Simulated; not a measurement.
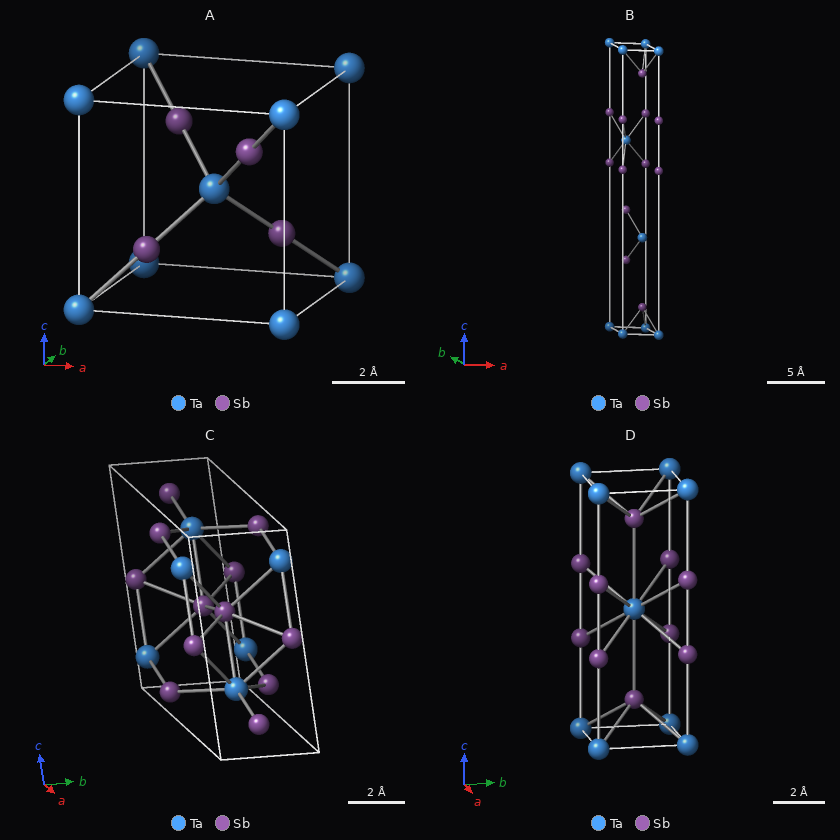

Four structures of TaSb2, each relaxed to rest (conventional cells in solid outline, small ones repeated, each panel with its own scale). Method: DFT PBE, scalar-relativistic, plane waves, PAW, without spin polarisation.

Give the type and space group of each panel.

A: cuprite (Cu₂O) type, Pn-3m; B: 9 atoms a cell on a rhombohedral (trigonal R) lattice, R3m; C: 12 atoms a cell on a base-centred monoclinic lattice, C2/m; D: 6 atoms a cell on a body-centred tetragonal lattice, I4/mmm.

Rank them by energy, lowest first.

C, then B (+256 meV/atom), D (+292 meV/atom) and A (+1024 meV/atom), energies at zero smearing.

Collect the results in a table.

| panel | structure | E − E(lowest) (meV/atom) | volume (Å³/atom) | gap (eV) |
| --- | --- | --- | --- | --- |
| C | C2/m | 0 | 23.0 | metal |
| B | R3m | 256 | 25.9 | metal |
| D | I4/mmm | 292 | 22.5 | metal |
| A | Pn-3m | 1024 | 37.2 | metal |

Some of these may be structure types tried for this composition rather than known phases, and the most stable form need not be among them. Gaps are taken on the k-mesh, the band path or extra points of each run.

Run times: 4 timed runs behind this (PBE cell relaxation; inputs of 3 to 6 atoms) took 50 s to 11 min of wall time each, on one thread of various Arm Neoverse and Intel Xeon processors. Launch command: `dft run input.yaml --threads 1 --pin off --max-ram 2560MiB --backend cpu --events-out ev --progress --plain --runs-dir out`. The hosts were shared, and the program was a development build.
